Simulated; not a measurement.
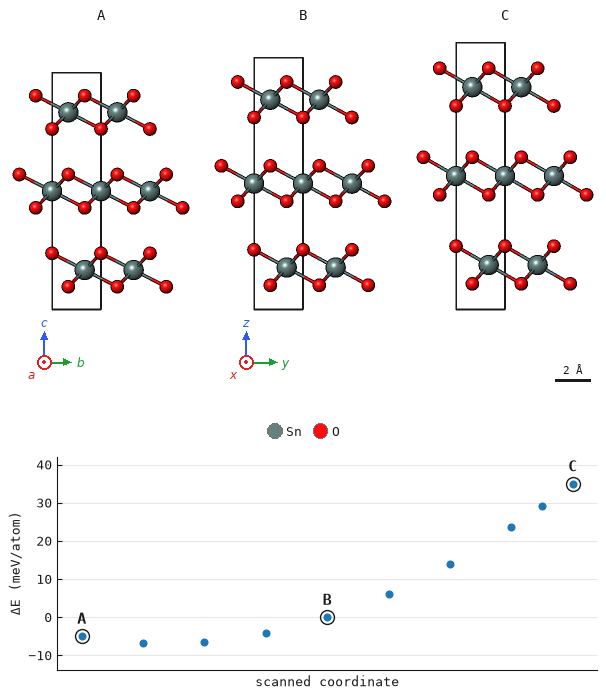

Frames of a one-coordinate scan of a crystal of SnO2 (R-3m). x, y and z are the Cartesian axes of the input. The picture is a ball-and-stick view of the conventional cell (3 times the calculation's cell), repeated 2 × 2 × 1 with one cell outlined, seen along the a axis. Lengths and directions refer to the drawn axes.

These are results of DFT PBEsol, scalar-relativistic, plane waves, PAW, not measurements. (plane-wave cutoff 420 eV; k-point mesh 12 × 12 × 12; occupations gaussian; smearing width 0.05 eV; no spin polarisation). Energies (free energies at the smearing named) are counted from the cell as listed in its source, which wasn't relaxed.

Which coordinate changes from frame to frame?

The cell is strained along z alone, with the atoms kept at their fractional coordinates. In the frames the strain is −0.06 (A), 0.00 (B), 0.06 (C). Of the computed points the lowest is at the strain −0.045, −6.7 meV/atom. At the ends of the scan the energy is −4.9 meV/atom (−0.06) and 35.0 meV/atom (0.06). The unrelaxed reference is under a pressure of −5.1 GPa, which tilts the curve. The distortion keeps the space group R-3m. At the strain −0.06 the cell of the drawing goes c 14.402 → 13.538 Å.

Time and hardware: 10 of the runs behind this (PBEsol single point; inputs of 3 atoms) took 12 to 14 s of wall time each (median 13 s), on one thread (processor not recorded). Launch command: `dft run input.yaml --threads 1 --pin off --max-ram 1228MiB --backend cpu --events-out ev --progress --plain --runs-dir out`. The program was a development build.
